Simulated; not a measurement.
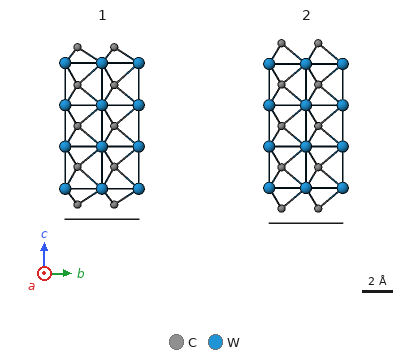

Two geometries of a slab of composition W4C5 (cut from the P-6m2 phase), drawn at one scale. One is the start of a relaxation, the other its converged end. The picture is a ball-and-stick view of the 2 × 2 repeat of the cell, outlined in the plane, without the vacuum, seen along the a axis.

Method: DFT PBE, scalar-relativistic, plane waves, PAW. Set-up: plane-wave cutoff 420 eV; k-point mesh 12 × 12 × 1; occupations gaussian; smearing width 0.1 eV; no spin polarisation; dipole correction; atoms relaxed in a fixed cell; force threshold 0.02 eV/Å; at most 60 steps.

Which one is relaxed?

Structure 1 is the relaxed one. The slab is the (0 0 1) face of WC. After 4 accepted moves (6 points after the start) the energy has fallen by 1.902 eV per cell of the calculation. The largest force component goes from 5.5 to 0.0022 eV/Å. The line search rejected the trial step at point 2 of the run, counted from 0. 1 step only repeated the SCF at the same geometry. The largest moves relative to the structure's centre, 0.27 Å, are those of C atoms. Largest moves by element: C 0.27 Å, W 0.06 Å. The lattice vectors keep their values. Among the contacts that change: C–W 2.207 → 2.009 Å, C–W 2.207 → 2.267 Å, W–W 2.847 → 2.902 Å, C–W 2.207 → 2.184 Å. Among the angles between lasting bonds that change: W–C–W 82.9° → 93.3°, W–C–W 82.9° → 80.2°. Cost: 57 s on 2 threads of Arm Neoverse V2 (shared host), peak memory 0.48 GiB.
